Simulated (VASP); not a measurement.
## Geometry relaxation, with input and output: ZrS2 (part 1 of 4)

The run: geometry relaxation of ZrS2 (P-3m1, 3 atoms in the cell). Method and program: Kohn-Sham DFT of a periodic cell, r2SCAN with rVV10, VASP PAW PBE potentials, recommended, no spin polarisation (VASP 6.6.1).

The structure derives from a Materials Project entry.

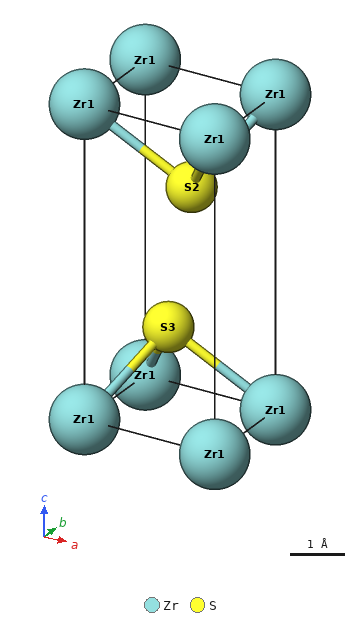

The structure as given in the input (ball-and-stick view of the cell of the calculation, seen slightly off an axis; atoms are numbered from 1 in the order of the input).

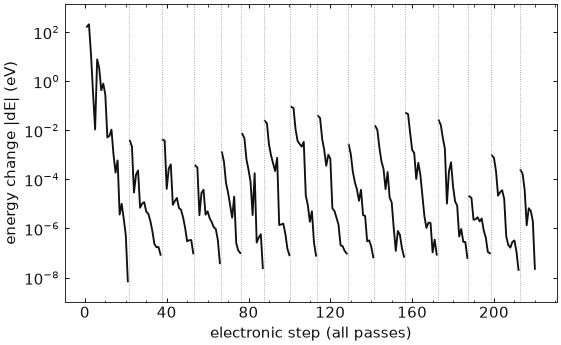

Convergence of the self-consistent field: energy change |dE| against the electronic step. Each stretch between dotted lines is the SCF of one geometry step of a relaxation. The 16 ionic steps take 8 to 21 electronic steps each. The density is held fixed in the first few steps, and dE rises again when its update begins.

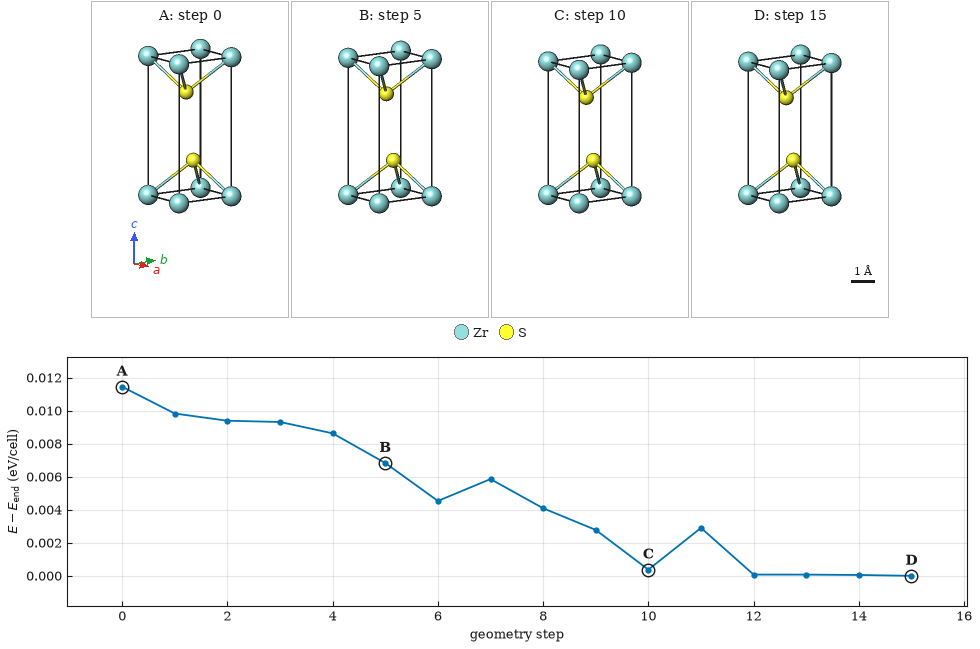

Frames of the relaxation (ball-and-stick view of the cell of the calculation, seen slightly off an axis) above the curves, on which the letters mark them (steps are counted from 0).

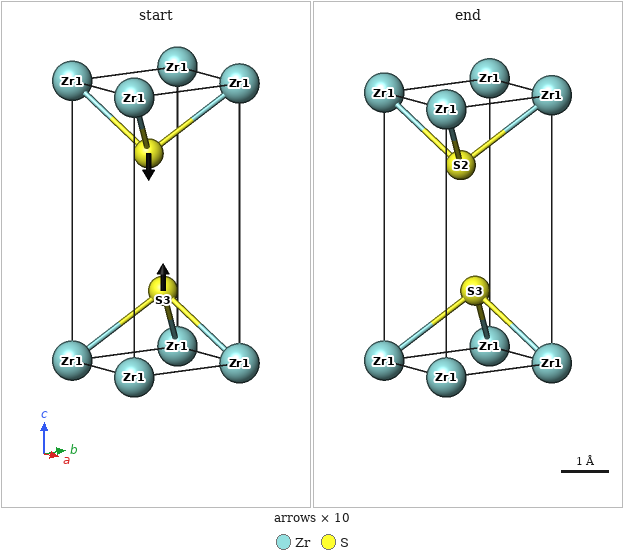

Before (left) and after (right) the relaxation, at one scale (ball-and-stick view of the cell of the calculation, seen slightly off an axis). The black arrows give the displacements (without the part carried along by the change of the cell), magnified 10 times. After 15 geometry steps the energy has fallen by 11.4 meV per cell of the calculation. The largest force component goes from 0.097 to 0.00052 eV/Å. The largest moves relative to the cell, 0.061 Å, are those of S2 and S3. Zr stays in place. The volume changes by −3.9 %, with a = b 3.671 → 3.677 Å (+0.1 %), c 6.108 → 5.852 Å (−4.2 %). The space group stays P-3m1 (No. 164). (Atoms are counted from 1 in the order of the input.)

The input that produced these results follows, with the program's output.

INCAR:
```
SYSTEM = ZrS2
ALGO = Normal
BPARAM = 11.95
CPARAM = 0.0093
EDIFF = 1E-7
EDIFFG = -0.01
ENCUT = 600
IBRION = 2
ISIF = 3
ISMEAR = 0
IVDW_NL = 2
LASPH = .True.
LCHARG = .False.
LMIXTAU = .True.
LREAL = .False.
LUSE_VDW = .True.
LWAVE = .False.
METAGGA = R2SCAN
NELM = 100
NSW = 40
PREC = Accurate
SIGMA = 0.02
```

KPOINTS:
```
k-points
0
Gamma
  8 8 4
  0 0 0
```

POSCAR:
```
ZrS2
1.0
    3.6711300500      0.0000000000      0.0000000000
   -1.8355650200      3.1792918800      0.0000000000
    0.0000000000      0.0000000000      6.1079144200
Zr S
1 2
Direct
    0.0000000000      0.0000000000      0.0000000000
    0.6666666700      0.3333333300      0.7639520500
    0.3333333300      0.6666666700      0.2360479500
```

Launched with:
```bash
cat potpaw_PBE.64/Zr_sv/POTCAR potpaw_PBE.64/S/POTCAR > POTCAR
mpirun -np 1 vasp_std > vasp.out
```

OSZICAR:
```
N       E                     dE             d eps       ncg     rms          rms(c)
DAV:   1     0.164902223096E+03    0.16490E+03   -0.13134E+04  1120   0.158E+03
DAV:   2    -0.414254214463E+02   -0.20633E+03   -0.20358E+03  1424   0.334E+02
DAV:   3    -0.534938427240E+02   -0.12068E+02   -0.12045E+02  2064   0.750E+01
DAV:   4    -0.538062428204E+02   -0.31240E+00   -0.31227E+00  1496   0.109E+01
DAV:   5    -0.538170172722E+02   -0.10774E-01   -0.10773E-01  1872   0.152E+00    0.177E+01
DAV:   6    -0.461171112063E+02    0.76999E+01   -0.93979E+00  1544   0.229E+01    0.886E+00
DAV:   7    -0.426798952802E+02    0.34372E+01   -0.21090E+00  1352   0.112E+01    0.279E+00
DAV:   8    -0.431053778822E+02   -0.42548E+00   -0.23498E+00  1416   0.106E+01    0.313E+00
DAV:   9    -0.438980672054E+02   -0.79269E+00   -0.21581E-01  1176   0.469E+00    0.158E+00
DAV:  10    -0.436230461610E+02    0.27502E+00   -0.55475E-01  1248   0.681E+00    0.625E-01
DAV:  11    -0.436281531782E+02   -0.51070E-02   -0.19199E-02  1504   0.128E+00    0.304E-01
DAV:  12    -0.436222636938E+02    0.58895E-02   -0.70365E-03  1544   0.649E-01    0.301E-01
DAV:  13    -0.436328546254E+02   -0.10591E-01   -0.11124E-02  1160   0.115E+00    0.857E-02
DAV:  14    -0.436338706270E+02   -0.10160E-02   -0.21397E-03  1256   0.541E-01    0.629E-02
DAV:  15    -0.436336814409E+02    0.18919E-03   -0.80375E-04  1208   0.348E-01    0.358E-02
DAV:  16    -0.436342756308E+02   -0.59419E-03   -0.71510E-04  1432   0.250E-01    0.357E-02
DAV:  17    -0.436342793120E+02   -0.36812E-05   -0.55524E-05  1432   0.692E-02    0.134E-02
DAV:  18    -0.436342894447E+02   -0.10133E-04   -0.22188E-05  1528   0.342E-02    0.567E-03
DAV:  19    -0.436342919134E+02   -0.24687E-05   -0.21172E-06  1216   0.168E-02    0.313E-03
DAV:  20    -0.436342924484E+02   -0.53500E-06   -0.53952E-07  1400   0.779E-03    0.216E-03
DAV:  21    -0.436342924413E+02    0.70577E-08   -0.27049E-08   816   0.204E-03
   1 F= -.43634292E+02 E0= -.43634292E+02  d E =-.436343E+02
       N       E                     dE             d eps       ncg     rms          rms(c)
DAV:   1    -0.436380454833E+02   -0.37530E-02   -0.23479E-01  1120   0.367E+00    0.436E-01
DAV:   2    -0.436358584672E+02    0.21870E-02   -0.11101E-02  1280   0.772E-01    0.179E-01
DAV:   3    -0.436358291876E+02    0.29280E-04   -0.17841E-03  1152   0.350E-01    0.968E-02
DAV:   4    -0.436356757938E+02    0.15339E-03   -0.91430E-04  1208   0.279E-01    0.310E-02
DAV:   5    -0.436359074868E+02   -0.23169E-03   -0.30412E-04  1200   0.165E-01    0.171E-02
DAV:   6    -0.436359144616E+02   -0.69748E-05   -0.25860E-05  1448   0.491E-02    0.843E-03
DAV:   7    -0.436359042084E+02    0.10253E-04   -0.21041E-05  1312   0.442E-02    0.538E-03
DAV:   8    -0.436359160063E+02   -0.11798E-04   -0.10194E-05  1184   0.279E-02    0.240E-03
DAV:   9    -0.436359111266E+02    0.48797E-05   -0.98520E-07  1184   0.113E-02    0.132E-03
DAV:  10    -0.436359151137E+02   -0.39870E-05   -0.75523E-07  1248   0.935E-03    0.845E-04
DAV:  11    -0.436359130656E+02    0.20481E-05   -0.74800E-08   648   0.270E-03    0.242E-04
DAV:  12    -0.436359138487E+02   -0.78313E-06   -0.13197E-08   632   0.105E-03    0.271E-04
DAV:  13    -0.436359136174E+02    0.23128E-06   -0.39006E-09   632   0.512E-04    0.183E-04
DAV:  14    -0.436359137918E+02   -0.17439E-06   -0.53804E-09   632   0.650E-04    0.127E-04
DAV:  15    -0.436359136171E+02    0.17466E-06   -0.13751E-09   608   0.332E-04    0.394E-05
DAV:  16    -0.436359137022E+02   -0.85057E-07   -0.23893E-10   632   0.111E-04
   2 F= -.43635914E+02 E0= -.43635914E+02  d E =-.162126E-02
       N       E                     dE             d eps       ncg     rms          rms(c)
DAV:   1    -0.436400481789E+02   -0.41346E-02   -0.41037E-01  1120   0.485E+00    0.571E-01
DAV:   2    -0.436362476142E+02    0.38006E-02   -0.19285E-02  1280   0.102E+00    0.236E-01
DAV:   3    -0.436362065660E+02    0.41048E-04   -0.31024E-03  1144   0.460E-01    0.128E-01
DAV:   4    -0.436359312278E+02    0.27534E-03   -0.15896E-03  1208   0.368E-01    0.417E-02
DAV:   5    -0.436363396671E+02   -0.40844E-03   -0.53110E-04  1176   0.218E-01    0.227E-02
DAV:   6    -0.436363488437E+02   -0.91766E-05   -0.46162E-05  1456   0.653E-02    0.113E-02
DAV:   7    -0.436363357113E+02    0.13132E-04   -0.36329E-05  1304   0.580E-02    0.706E-03
DAV:   8    -0.436363531858E+02   -0.17475E-04   -0.17316E-05  1176   0.360E-02    0.317E-03
DAV:   9    -0.436363463863E+02    0.67996E-05   -0.17561E-06  1176   0.150E-02    0.176E-03
DAV:  10    -0.436363521740E+02   -0.57877E-05   -0.13528E-06  1240   0.125E-02    0.112E-03
DAV:  11    -0.436363493214E+02    0.28526E-05   -0.13964E-07   824   0.362E-03    0.317E-04
DAV:  12    -0.436363504004E+02   -0.10790E-05   -0.19913E-08   640   0.138E-03    0.354E-04
DAV:  13    -0.436363501016E+02    0.29880E-06   -0.52471E-09   632   0.592E-04    0.263E-04
DAV:  14    -0.436363504353E+02   -0.33372E-06   -0.10578E-08   632   0.929E-04    0.159E-04
DAV:  15    -0.436363500979E+02    0.33739E-06   -0.27892E-09   600   0.504E-04    0.638E-05
DAV:  16    -0.436363501943E+02   -0.96455E-07   -0.38083E-10   632   0.133E-04
   3 F= -.43636350E+02 E0= -.43636350E+02  d E =-.205775E-02
       N       E                     dE             d eps       ncg     rms          rms(c)
DAV:   1    -0.436367168940E+02   -0.36680E-03   -0.33028E-02  1120   0.138E+00    0.164E-01
DAV:   2    -0.436364120907E+02    0.30480E-03   -0.15604E-03  1272   0.290E-01    0.668E-02
DAV:   3    -0.436364155742E+02   -0.34835E-05   -0.24020E-04  1160   0.128E-01    0.364E-02
DAV:   4    -0.436363876242E+02    0.27950E-04   -0.12307E-04  1208   0.102E-01    0.108E-02
DAV:   5    -0.436364253406E+02   -0.37716E-04   -0.39398E-05  1168   0.590E-02    0.615E-03
DAV:   6    -0.436364216783E+02    0.36623E-05   -0.36999E-06  1464   0.183E-02    0.308E-03
DAV:   7    -0.436364266977E+02   -0.50194E-05   -0.28256E-06  1312   0.164E-02    0.199E-03
DAV:   8    -0.436364240798E+02    0.26179E-05   -0.15267E-06  1152   0.109E-02    0.904E-04
DAV:   9    -0.436364259095E+02   -0.18297E-05   -0.12411E-07   800   0.420E-03    0.449E-04
DAV:  10    -0.436364247788E+02    0.11307E-05   -0.11697E-07   624   0.352E-03    0.244E-04
DAV:  11    -0.436364257321E+02   -0.95330E-06   -0.15761E-08   568   0.118E-03    0.112E-04
DAV:  12    -0.436364253925E+02    0.33966E-06   -0.39282E-09   584   0.542E-04    0.118E-04
DAV:  13    -0.436364254311E+02   -0.38653E-07   -0.10174E-09   584   0.220E-04
   4 F= -.43636425E+02 E0= -.43636425E+02  d E =-.213299E-02
       N       E                     dE             d eps       ncg     rms          rms(c)
DAV:   1    -0.436376943415E+02   -0.12689E-02   -0.38837E-02  1120   0.158E+00    0.182E-01
DAV:   2    -0.436371804339E+02    0.51391E-03   -0.24069E-03  1280   0.415E-01    0.900E-02
DAV:   3    -0.436371094458E+02    0.70988E-04   -0.33999E-04  1400   0.143E-01    0.506E-02
DAV:   4    -0.436370806729E+02    0.28773E-04   -0.11253E-04  1592   0.888E-02    0.221E-02
DAV:   5    -0.436370897744E+02   -0.91015E-05   -0.84516E-05  1184   0.954E-02    0.154E-02
DAV:   6    -0.436370925134E+02   -0.27390E-05   -0.63899E-05  1120   0.874E-02    0.477E-03
DAV:   7    -0.436371124422E+02   -0.19929E-04   -0.18158E-05  1136   0.446E-02    0.201E-03
DAV:   8    -0.436371121931E+02    0.24905E-06   -0.67195E-07  1480   0.785E-03    0.121E-03
DAV:   9    -0.436371123195E+02   -0.12642E-06   -0.23442E-07  1144   0.537E-03    0.744E-04
DAV:  10    -0.436371124194E+02   -0.99861E-07   -0.83280E-08   672   0.384E-03
   5 F= -.43637112E+02 E0= -.43637112E+02  d E =-.686988E-03
       N       E                     dE             d eps       ncg     rms          rms(c)
DAV:   1    -0.436442078626E+02   -0.70955E-02   -0.35151E-01  1120   0.475E+00    0.546E-01
DAV:   2    -0.436395486458E+02    0.46592E-02   -0.21589E-02  1280   0.125E+00    0.269E-01
DAV:   3    -0.436389041114E+02    0.64453E-03   -0.31537E-03  1392   0.435E-01    0.151E-01
DAV:   4    -0.436386567796E+02    0.24733E-03   -0.10149E-03  1560   0.267E-01    0.677E-02
DAV:   5    -0.436387351447E+02   -0.78365E-04   -0.73965E-04  1176   0.281E-01    0.474E-02
DAV:   6    -0.436387316246E+02    0.35201E-05   -0.55921E-04  1120   0.259E-01    0.148E-02
DAV:   7    -0.436389093016E+02   -0.17768E-03   -0.17669E-04  1136   0.140E-01    0.615E-03
DAV:   8    -0.436389090350E+02    0.26662E-06   -0.62859E-06  1488   0.241E-02    0.371E-03
DAV:   9    -0.436389094634E+02   -0.42846E-06   -0.20490E-06  1448   0.157E-02    0.227E-03
DAV:  10    -0.436389100500E+02   -0.58658E-06   -0.75993E-07  1184   0.111E-02    0.716E-04
DAV:  11    -0.436389100742E+02   -0.24162E-07   -0.30053E-07  1160   0.621E-03
   6 F= -.43638910E+02 E0= -.43638910E+02  d E =-.248464E-02
       N       E                     dE             d eps       ncg     rms          rms(c)
DAV:   1    -0.436628571964E+02   -0.23947E-01   -0.14248E+00  1120   0.957E+00    0.110E+00
DAV:   2    -0.436437983281E+02    0.19059E-01   -0.86453E-02  1272   0.250E+00    0.538E-01
DAV:   3    -0.436411663694E+02    0.26320E-02   -0.13389E-02  1416   0.889E-01    0.299E-01
DAV:   4    -0.436402073266E+02    0.95904E-03   -0.40757E-03  1552   0.537E-01    0.140E-01
DAV:   5    -0.436406618738E+02   -0.45455E-03   -0.27737E-03  1176   0.541E-01    0.995E-02
DAV:   6    -0.436404444609E+02    0.21741E-03   -0.20789E-03  1120   0.501E-01    0.314E-02
DAV:   7    -0.436412006102E+02   -0.75615E-03   -0.79208E-04  1120   0.299E-01    0.131E-02
DAV:   8    -0.436412019894E+02   -0.13793E-05   -0.28212E-05  1496   0.511E-02    0.804E-03
DAV:   9    -0.436412034541E+02   -0.14647E-05   -0.80937E-06  1448   0.315E-02    0.448E-03
DAV:  10    -0.436412050319E+02   -0.15778E-05   -0.30437E-06  1168   0.225E-02    0.156E-03
DAV:  11    -0.436412056465E+02   -0.61460E-06   -0.13143E-06  1264   0.127E-02    0.103E-03
DAV:  12    -0.436412057996E+02   -0.15306E-06   -0.59877E-08   728   0.272E-03    0.410E-04
DAV:  13    -0.436412057180E+02    0.81551E-07   -0.20274E-08   608   0.132E-03
   7 F= -.43641206E+02 E0= -.43641206E+02  d E =-.478029E-02
       N       E                     dE             d eps       ncg     rms          rms(c)
DAV:   1    -0.437302335022E+02   -0.89028E-01   -0.58541E+00  1120   0.195E+01    0.224E+00
DAV:   2    -0.436503800520E+02    0.79853E-01   -0.34884E-01  1264   0.504E+00    0.108E+00
DAV:   3    -0.436395167704E+02    0.10863E-01   -0.59383E-02  1424   0.185E+00    0.589E-01
DAV:   4    -0.436358413886E+02    0.36754E-02   -0.16257E-02  1528   0.108E+00    0.302E-01
DAV:   5    -0.436386005999E+02   -0.27592E-02   -0.94202E-03  1200   0.988E-01    0.217E-01
DAV:   6    -0.436364546423E+02    0.21460E-02   -0.69144E-03  1120   0.917E-01    0.698E-02
DAV:   7    -0.436398435878E+02   -0.33889E-02   -0.36780E-03  1120   0.654E-01    0.281E-02
DAV:   8    -0.436398659831E+02   -0.22395E-04   -0.13417E-04  1504   0.112E-01    0.184E-02
DAV:   9    -0.436398747683E+02   -0.87852E-05   -0.31705E-05  1480   0.633E-02    0.857E-03
DAV:  10    -0.436398766384E+02   -0.18701E-05   -0.12664E-05  1192   0.458E-02    0.356E-03
DAV:  11    -0.436398816744E+02   -0.50360E-05   -0.63187E-06  1248   0.276E-02    0.262E-03
DAV:  12    -0.436398819473E+02   -0.27284E-06   -0.33319E-07  1448   0.601E-03    0.102E-03
DAV:  13    -0.436398818690E+02    0.78261E-07   -0.42861E-08   664   0.178E-03
   8 F= -.43639882E+02 E0= -.43639882E+02  d E =-.345644E-02
       N       E                     dE             d eps       ncg     rms          rms(c)
DAV:   1    -0.436778048831E+02   -0.37923E-01   -0.24658E+00  1120   0.126E+01    0.146E+00
```

Cost: the VASP run behind this (3 atoms in its input) took 44 min of wall time on one MPI rank of Intel Xeon Platinum 8488C (Sapphire Rapids). The host was shared with other jobs, which can slow a run.
